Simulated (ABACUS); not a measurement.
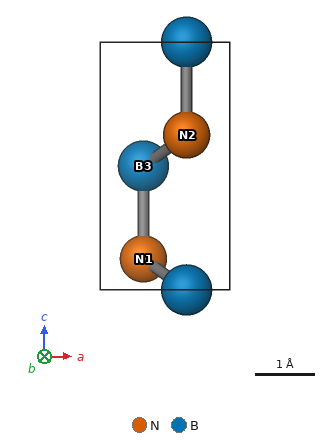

Fig. 1: The structure as given in the input (ball-and-stick view of the cell of the calculation, along the b axis; atoms are numbered from 1 in the order of the input). Near neighbours in the crystal (not all of them lie inside the picture): N has 4 B at 1.57 to 1.58 Å; B has 4 N at 1.57 to 1.58 Å.

**Geometry relaxation of BN (part 1 of 5)**

BN (P6₃mc, 4 atoms in the cell), computed with Kohn-Sham DFT of a periodic cell, PBE, SG15 ONCV 1.2 PBE, no spin polarisation (ABACUS 3.10.1).

The structure derives from a Materials Project entry.

### Input
```
INPUT_PARAMETERS
suffix              BN
calculation         cell-relax
basis_type          lcao
pseudo_dir          ./
orbital_dir         ./
symmetry            1
dft_functional      pbe
ecutwfc             100
pseudo_rcut         10
nspin               1
nbands              12
ks_solver           genelpa
smearing_method     fd
smearing_sigma      0.00367493
scf_thr             1e-07
scf_nmax            100
mixing_type         broyden
mixing_beta         0.7
cal_force           1
cal_stress          1
out_mul             1
relax_nmax          60
force_thr_ev        0.02
relax_method        cg
out_stru            1
stress_thr          0.2
```

### File STRU
```
ATOMIC_SPECIES
N 14.0070 N_ONCV_PBE-1.2.upf
B 10.8100 B_ONCV_PBE-1.2.upf

NUMERICAL_ORBITAL
N_confined-atom_6au_1s1p.orb
B_confined-atom_7au_1s1p.orb

LATTICE_CONSTANT
1.8897261246

LATTICE_VECTORS
2.5539396017 0.0000000000 0.0000000000
-1.2769698009 2.2117765748 0.0000000000
0.0000000000 0.0000000000 4.2268550000

ATOMIC_POSITIONS
Direct

N
0.0
2
0.3333333333 0.6666666667 0.1252760000 1 1 1
0.6666666667 0.3333333333 0.6252760000 1 1 1

B
0.0
2
0.3333333333 0.6666666667 0.4997240000 1 1 1
0.6666666667 0.3333333333 0.9997240000 1 1 1
```

### File KPT
```
K_POINTS
0
Gamma
11 11 6 0 0 0
```

Machine: 4 threads of Intel Xeon (Sapphire Rapids), 16 GiB of memory available, shared host.

Launch command:
```bash
OMP_NUM_THREADS=1 mpirun -np 4 abacus > log
```

### What the program printed
```
ABACUS v3.10.1

               Atomic-orbital Based Ab-initio Computation at UStc

 ------------------------------------------------------------------------------------

 READING GENERAL INFORMATION
                           global_out_dir = OUT.BN/
                           global_in_card = INPUT
                               pseudo_dir = ./
                              orbital_dir = ./
                                    DSIZE = 4
                                    GSIZE = 1

 READING UNITCELL INFORMATION
                                    ntype = 2
                  lattice constant (Bohr) = 1.88973
              lattice constant (Angstrom) = 1

 READING ATOM TYPE 1
                               atom label = N
                      L=0, number of zeta = 1
                      L=1, number of zeta = 1
             number of atom for this type = 2

 READING ATOM TYPE 2
                               atom label = B
                      L=0, number of zeta = 1
                      L=1, number of zeta = 1
             number of atom for this type = 2

                        TOTAL ATOM NUMBER = 4
DIRECT COORDINATES
    atom                   x                   y                   z     mag                  vx                  vy                  vz
taud_N1            0.3333333333        0.6666666667        0.1252760000  0.0000        0.0000000000        0.0000000000        0.0000000000
taud_N2            0.6666666667        0.3333333333        0.6252760000  0.0000        0.0000000000        0.0000000000        0.0000000000
taud_B1            0.3333333333        0.6666666667        0.4997240000  0.0000        0.0000000000        0.0000000000        0.0000000000
taud_B2            0.6666666667        0.3333333333        0.9997240000  0.0000        0.0000000000        0.0000000000        0.0000000000

                          Volume (Bohr^3) = 161.126
                             Volume (A^3) = 23.8764

 Lattice vectors: (Cartesian coordinate: in unit of a_0)
             +2.55394                  +0                  +0
             -1.27697            +2.21178                  +0
                   +0                  +0            +4.22685
 Reciprocal vectors: (Cartesian coordinate: in unit of 2 pi/a_0)
            +0.391552           +0.226063                  -0
                   -0           +0.452125                  -0
                   +0                  -0           +0.236583
 The esolver type has been set to : ksdft_lcao

                PAO radial cut off (Bohr) = 10

 Read in pseudopotential file is N_ONCV_PBE-1.2.upf
                     pseudopotential type = NC
          exchange-correlation functional = PBE
                 nonlocal core correction = 0
                        valence electrons = 5
                                     lmax = 1
                           number of zeta = 0
                     number of projectors = 4
                           L of projector = 0
                           L of projector = 0
                           L of projector = 1
                           L of projector = 1
                PAO radial cut off (Bohr) = 10

 Read in pseudopotential file is B_ONCV_PBE-1.2.upf
                     pseudopotential type = NC
          exchange-correlation functional = PBE
                 nonlocal core correction = 0
                        valence electrons = 3
                                     lmax = 1
                           number of zeta = 0
                     number of projectors = 4
                           L of projector = 0
                           L of projector = 0
                           L of projector = 1
                           L of projector = 1
     initial pseudo atomic orbital number = 0

 SETUP THE ELECTRONS NUMBER
             electron number of element N = 5
       total electron number of element N = 10
             electron number of element B = 3
       total electron number of element B = 6
            AUTOSET number of electrons:  = 16
                           occupied bands = 8
                                   NLOCAL = 16
                                   NBANDS = 12
                                   NBANDS = 12
                                   NLOCAL = 16

 SETUP THE PLANE WAVE BASIS
 energy cutoff for charge/potential (unit:Ry) = 400
            fft grid for charge/potential = [ 32, 32, 54 ]
                        fft grid division = [ 4, 4, 2 ]
        big fft grid for charge/potential = [ 8, 8, 27 ]
                                     nbxx = 448
                                     nrxx = 14336

 SETUP PLANE WAVES FOR CHARGE/POTENTIAL
                    number of plane waves = 21795
                         number of sticks = 649

 PARALLEL PW FOR CHARGE/POTENTIAL
     PROC   COLUMNS(POT)             PW
        1            162           5448
        2            162           5450
        3            163           5451
        4            162           5446
 --------------- sum -------------------
        4            649          21795
                            number of |g| = 986
                                  max |g| = 36.1234
                                  min |g| = 0

----------- Double Check Mixing Parameters Begin ------------
mixing_type: broyden
mixing_beta: 0.7
mixing_gg0: 1
mixing_gg0_min: 0.1
mixing_ndim: 8
----------- Double Check Mixing Parameters End ------------

 LATTICE VECTORS: (CARTESIAN COORDINATE: IN UNIT OF A0)
             +2.55394                  +0                  +0
             -1.27697            +2.21178                  +0
                   +0                  +0            +4.22685
                       right hand lattice = 1
                                   NORM_A = 2.55394
                                   NORM_B = 2.55394
                                   NORM_C = 4.22685
                           ALPHA (DEGREE) = 90
                           BETA  (DEGREE) = 90
                           GAMMA (DEGREE) = 120

 The lattice vectors have been changed (STRU_SIMPLE.cif)

(for optimal symmetric configuration:)
                             BRAVAIS TYPE = 4
                     BRAVAIS LATTICE NAME = 04. Hexagonal cell
                                    ibrav = 4
                                    IBRAV = 4
                                  BRAVAIS = HEXAGONAL CELL
                       LATTICE CONSTANT A = 2.55394
                                C/A RATIO = 1.65503
Original cell was already a primitive cell.
                        ROTATION MATRICES = 24
              PURE POINT GROUP OPERATIONS = 6
                   SPACE GROUP OPERATIONS = 12
                                       C2 = 0
                                       C3 = 2
                                       C4 = 0
                                       C6 = 0
                                       S1 = 3
                                       S3 = 0
                                       S4 = 0
                                       S6 = 0
                              POINT GROUP = C_3v
                                       C2 = 1
                                       C3 = 2
                                       C4 = 0
                                       C6 = 2
                                       S1 = 6
                                       S3 = 0
                                       S4 = 0
                                       S6 = 0
               POINT GROUP IN SPACE GROUP = C_6v

 SETUP K-POINTS
                                    nspin = 1
                   Input type of k points = Monkhorst-Pack(Gamma)
                                   nkstot = 726
                       right hand lattice = 1
(for reciprocal lattice: )
                             BRAVAIS TYPE = 4
                     BRAVAIS LATTICE NAME = 04. Hexagonal cell
                                    ibrav = 4
                       right hand lattice = 1
(for k-lattice: )
                             BRAVAIS TYPE = 4
                     BRAVAIS LATTICE NAME = 04. Hexagonal cell
                                    ibrav = 4
                       right hand lattice = 1
                        ROTATION MATRICES = 24
                               nkstot_ibz = 64
K-POINTS REDUCTION ACCORDING TO SYMMETRY
     IBZ    DIRECT_X    DIRECT_Y    DIRECT_Z  WEIGHT  ibz2bz
       1  0.00000000  0.00000000  0.00000000  0.0014       0
       2 -0.09090909  0.09090909  0.00000000  0.0083       1
       3 -0.18181818  0.18181818  0.00000000  0.0083       2
       4 -0.27272727  0.27272727  0.00000000  0.0083       3
       5 -0.36363636  0.36363636  0.00000000  0.0083       4
       6 -0.45454545  0.45454545  0.00000000  0.0083       5
       7 -0.09090909  0.18181818  0.00000000  0.0083      12
       8 -0.18181818  0.27272727  0.00000000  0.0165      13
       9 -0.27272727  0.36363636  0.00000000  0.0165      14
      10 -0.36363636  0.45454545  0.00000000  0.0165      15
      11  0.45454545  0.45454545  0.00000000  0.0083      16
      12 -0.18181818  0.36363636  0.00000000  0.0083      24
      13 -0.27272727  0.45454545  0.00000000  0.0165      25
      14  0.45454545  0.36363636  0.00000000  0.0165      26
      15  0.45454545  0.27272727  0.00000000  0.0083      36
      16  0.36363636  0.36363636  0.00000000  0.0083      37
      17  0.00000000  0.00000000  0.16666667  0.0028     121
      18 -0.09090909  0.09090909  0.16666667  0.0165     122
      19 -0.18181818  0.18181818  0.16666667  0.0165     123
      20 -0.27272727  0.27272727  0.16666667  0.0165     124
      21 -0.36363636  0.36363636  0.16666667  0.0165     125
      22 -0.45454545  0.45454545  0.16666667  0.0165     126
      23 -0.09090909  0.18181818  0.16666667  0.0165     133
      24 -0.18181818  0.27272727  0.16666667  0.0331     134
      25 -0.27272727  0.36363636  0.16666667  0.0331     135
      26 -0.36363636  0.45454545  0.16666667  0.0331     136
      27  0.45454545  0.45454545  0.16666667  0.0165     137
      28 -0.18181818  0.36363636  0.16666667  0.0165     145
      29 -0.27272727  0.45454545  0.16666667  0.0331     146
      30  0.45454545  0.36363636  0.16666667  0.0331     147
[... 34 further k points ...]

                               nkstot now = 64
[... K-POINTS DIRECT COORDINATES: 64 rows ...]

           k-point number in this process = 64
       minimum distributed K point number = 64
[... stars of the k points ...]

[... K-POINTS CARTESIAN COORDINATES: 64 rows ...]

[... K-POINTS DIRECT COORDINATES: 64 rows ...]

 SETUP PLANE WAVES FOR WAVE FUNCTIONS
     energy cutoff for wavefunc (unit:Ry) = 100
              fft grid for wave functions = [ 32, 32, 54 ]
                    number of plane waves = 3887
                         number of sticks = 199

 PARALLEL PW FOR WAVE FUNCTIONS
     PROC   COLUMNS(POT)             PW
        1             50            972
        2             50            974
        3             50            974
        4             49            967
 --------------- sum -------------------
        4            199           3887

 SET NONLOCAL PSEUDOPOTENTIAL PROJECTORS
 SET NONLOCAL PSEUDOPOTENTIAL PROJECTORS
 max number of nonlocal projetors among all species is 4

 -------------------------------------------
 STEP OF RELAXATION : 1
 -------------------------------------------

 SETUP SEARCHING RADIUS FOR PROGRAM TO SEARCH ADJACENT ATOMS
                  longest orb rcut (Bohr) = 7
   longest nonlocal projector rcut (Bohr) = 1.94
                     search radius (Bohr) = 17.9
              searching radius is (Bohr)) = 17.9
         searching radius unit is (Bohr)) = 1.89
                         PeriodicBoundary = 1
                        Radius(unit:lat0) = 9.46
                                   glayer = [ 6, 6, 4 ]
                             glayer_minus = [ 5, 5, 3 ]

Find the coordinate range of the input atom(unit:lat0).
                                  min_tau = [ -19.2, -10.3, -12.2 ]
                                  max_tau = [ 20.4, 12.5, 16.9 ]
                                BoxNumber = [ 11, 11, 7 ]

 SETUP EXTENDED REAL SPACE GRID FOR GRID INTEGRATION
                          real space grid = [ 32, 32, 54 ]
                 big cell numbers in grid = [ 8, 8, 27 ]
             meshcell numbers in big cell = [ 4, 4, 2 ]
                        extended fft grid = [ 14, 14, 24 ]
                dimension of extened grid = [ 37, 37, 76 ]
                            UnitCellTotal = 75
              Atom number in sub-FFT-grid = 4
    Local orbitals number in sub-FFT-grid = 16
                                ParaV.nnr = 6224
                                 init_chg = atomic

 LCAO ALGORITHM --------------- ION=   1  ELEC=   1--------------------------------

 Density error is 0.147218544744
----------------------------------------------------------
     Energy           Rydberg                 eV
----------------------------------------------------------
 E_KohnSham     -51.1920617657       -696.5037323809
 E_Harris       -49.4626169129       -672.9734280068
 E_Fermi        1.2007795429         16.3374438248
----------------------------------------------------------

 LCAO ALGORITHM --------------- ION=   1  ELEC=   2--------------------------------

 Density error is 0.0653038916232
----------------------------------------------------------
     Energy           Rydberg                 eV
----------------------------------------------------------
 E_KohnSham     -51.2632400813       -697.4721630475
 E_Harris       -51.9675174486       -707.0543482158
 E_Fermi        1.2853855639         17.4885677961
----------------------------------------------------------

 LCAO ALGORITHM --------------- ION=   1  ELEC=   3--------------------------------

 Density error is 0.0138335453894
----------------------------------------------------------
     Energy           Rydberg                 eV
----------------------------------------------------------
 E_KohnSham     -51.2751917411       -697.6347737212
 E_Harris       -51.1873519953       -696.4396526673
 E_Fermi        1.2729158790         17.3189090289
----------------------------------------------------------

 LCAO ALGORITHM --------------- ION=   1  ELEC=   4--------------------------------
```

Run time: the PBE cell relaxation behind this (4 atoms in its input) took 12 s on 4 MPI ranks of Intel Xeon Platinum 8488C (Sapphire Rapids). The machine was shared, so the time is rough.
